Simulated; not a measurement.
The cell of SiO₂. Origin of the cell: the geometry relaxed with the program, DFT PBE, scalar-relativistic, plane waves, PAW.

```
Si O
1.0
     9.52108    0.00000    0.00000
     0.00000    4.75916    0.00000
    -4.75495    0.00000    7.42787
Si O
8 16
Cartesian
  -2.3741 3.5682 6.4898
  -0.0001 2.3812 2.7754
  4.7662 2.3812 4.6525
  7.1402 3.5682 0.9380
  2.3865 1.1886 6.4898
  4.7604 0.0016 2.7754
  0.0057 0.0016 4.6525
  2.3797 1.1886 0.9380
  8.3284 2.9748 1.8592
  -3.5623 2.9748 5.5687
  -1.1826 4.1659 5.5746
  5.9488 4.1659 1.8533
  -1.7681 2.3761 7.4258
  6.5342 2.3761 0.0020
  5.3696 1.1929 3.7103
  -0.6035 1.1929 3.7176
  3.5679 0.5952 1.8592
  1.1983 0.5952 5.5687
  3.5779 1.7864 5.5746
  1.1882 1.7864 1.8533
  2.9925 4.7557 7.4258
  1.7737 4.7557 0.0020
  0.6090 3.5725 3.7103
  4.1571 3.5725 3.7176
```

Bond valence s = exp((R0 − d)/b), R0 fitted to published crystal structures with b = 0.37 Å; R0 in Å: Si4+–O 1.620.

> Calculate the bond-valence sums (anions within 5 Å).

```tsv
site	x, y, z	formal valence	bond-valence sum	difference
Si1	0.187, 0.750, 0.874	+4	3.99	-0.01
Si2	0.187, 0.500, 0.374	+4	3.98	-0.02
O1	0.000, 0.625, 0.250	−2	2.04	0.04
O2	0.251, 0.875, 0.751	−2	2.03	0.03
O3	0.314, 0.499, 0.000	−2	1.95	-0.05
O4	0.813, 0.251, 0.500	−2	1.95	-0.05
```

The global instability index (root mean square of the differences over all atoms) is 0.04 v.u.: little strain. Cells relaxed with PBE tend to have slightly long bonds, which lowers the sums.

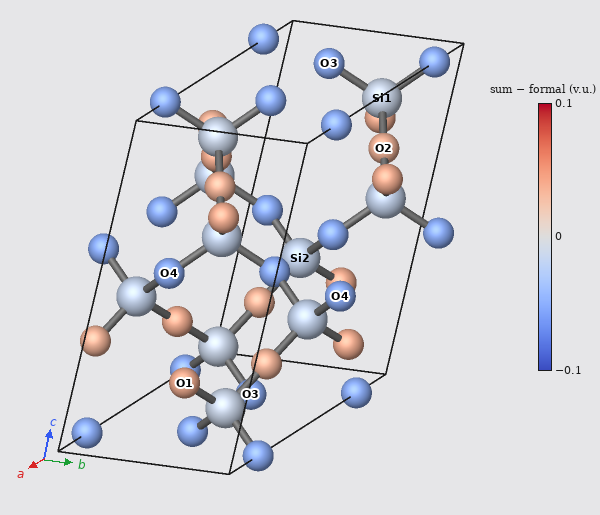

Atoms coloured by sum less the size of the formal valence, view from a free direction.

Time and hardware: the PBE cell relaxation behind this (12 atoms in its input) took 6.6 min on 2 threads of Arm Neoverse V1, with a peak memory of 0.87 GiB. Command: `dft run input.yaml --threads 2 --pin off --max-ram 5120MiB --backend cpu --events-out ev --progress --plain --runs-dir out`. The host was shared, so the time is rough. The program was a development build.
